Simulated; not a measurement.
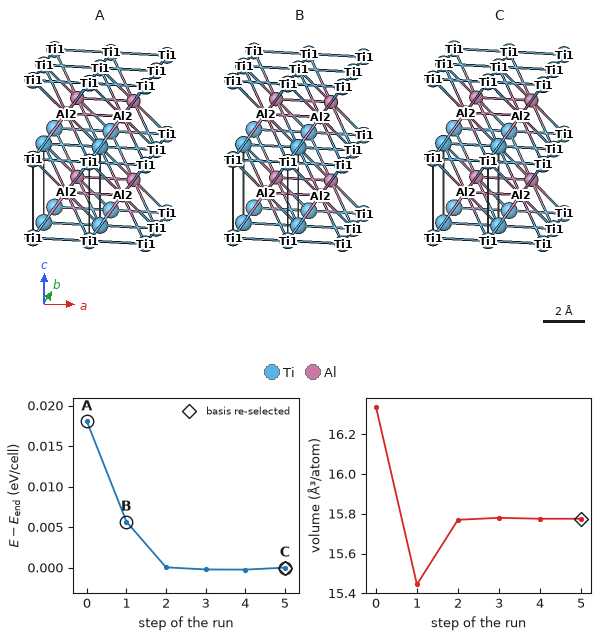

Frames of a relaxation of crystalline TiAl (set up in P4/mmm), marked on the history of the run. Style: ball-and-stick. Shown: the cell of the calculation, repeated 2 × 2 × 2 with one cell outlined, slightly off an axis.

The run lets cell and atoms move.

All numbers below come from Kohn-Sham DFT of a periodic cell, HSEsol, built-in PAW.

Input
```yaml
crystal:
  lattice:
    - [2.8373, 0.0, 0.0]
    - [0.0, 2.8373, 0.0]
    - [0.0, 0.0, 4.0591]
  atoms:
    - { symbol: Ti, position: [0.0, 0.0, 0.0] }
    - { symbol: Al, position: [0.5, 0.5, 0.5] }
hamiltonian:
  xc:
    exchange: hjs_pbesol
    correlation: pbesol
    exx: { coeff: 0.25, omega: 0.207 }
  pseudopotentials: { kind: paw }
kpoints:
  mp_grid: { grid: [5, 5, 4] }
scf:
  occupations: { method: fermi_dirac, width: 0.05 }
output:
  forces: true
  stress: true
  eigenvalues: true
  write_density: true
  write_potential: true
  elf: true
  volumetric_format: npy
relax:
  f_tol: 0.01
  max_steps: 40
  cell: { stress_tol: 0.05 }
```

Run as
```bash
dft run input.yaml --threads 2 --pin off --max-ram 5632MiB --backend cpu --events-out ev --progress --plain --runs-dir out
```

Question: What happens along the run?

Answer: No atom moves by more than 0.005 Å relative to the cell. Cell: a = b 2.837 → 2.776 Å (−2.2 %), c 4.059 → 4.095 Å (+0.9 %). Volume −3.4 %. Near-neighbour distances that change, for instance: Ti1–Ti1 2.837 → 2.776 Å, Al2–Al2 2.837 → 2.776 Å, Ti1–Al2 2.854 → 2.836 Å. The space group stays P4/mmm (No. 123). After 4 accepted moves (5 points after the start) the energy has fallen by 18.0 meV per cell of the calculation. All forces vanish by symmetry, so only the cell relaxes. The pressure goes from −3.79 to −0.01 GPa. The SCF was repeated once at an unchanged geometry on a basis and grid sized afresh for the cell, which shifted the energy by 0.2 meV per cell of the calculation at most. The run took 47 s on 2 threads of Arm Neoverse V1, on a shared host, peak memory 0.73 GiB. Energy changes below include the shifts from bases selected anew. From step 0 to 1: volume −5.5 %, energy −12.4 meV per cell of the calculation. From step 1 to 5: volume +2.1 %, energy −5.7 meV per cell of the calculation.

```json
{"step": "0", "E − E(0), meV/atom": "0.00", "pressure, GPa": "-3.79", "volume, Å³/atom": "16.338", "note": ""}
{"step": "1", "E − E(0), meV/atom": "-6.18", "pressure, GPa": "2.65", "volume, Å³/atom": "15.445", "note": ""}
{"step": "2", "E − E(0), meV/atom": "-9.00", "pressure, GPa": "0.09", "volume, Å³/atom": "15.770", "note": ""}
{"step": "3", "E − E(0), meV/atom": "-9.13", "pressure, GPa": "-0.02", "volume, Å³/atom": "15.779", "note": ""}
{"step": "4", "E − E(0), meV/atom": "-9.14", "pressure, GPa": "0.00", "volume, Å³/atom": "15.775", "note": ""}
{"step": "5", "E − E(0), meV/atom": "-9.02", "pressure, GPa": "-0.01", "volume, Å³/atom": "15.775", "note": "same geometry, new basis"}
```

Limits of the set-up: the k-point mesh may be coarse for a cell with partly filled bands.
